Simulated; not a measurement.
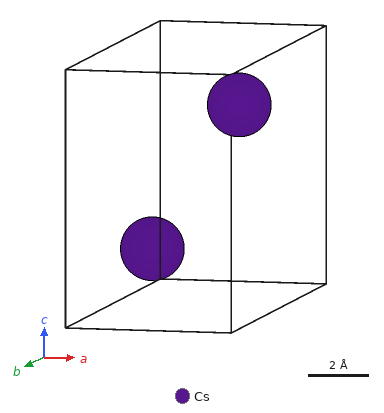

Spheres-only representation of a periodic structure, projected from a general direction. The lines enclose the conventional unit cell; boundary atoms appear with their images.

- The element is caesium.
- It belongs to space group P6_3/mmc (No. 194) and has a primitive hexagonal lattice.
- This arrangement goes by the name hexagonal close-packed (Mg type).
- The cell holds two atoms.
- Each Cs atom is coordinated by twelve Cs in an anticuboctahedral arrangement at about 5.6 Å.

The structure was taken from a structure listed in the Materials Project. Earlier steps of the study may have refined or changed the cell and positions. It was set up as input for a calculation with the program.

The PBE single point behind this (2 atoms in its input) lasted 0.15 s of wall time on one thread (processor not recorded). The program was a development build.
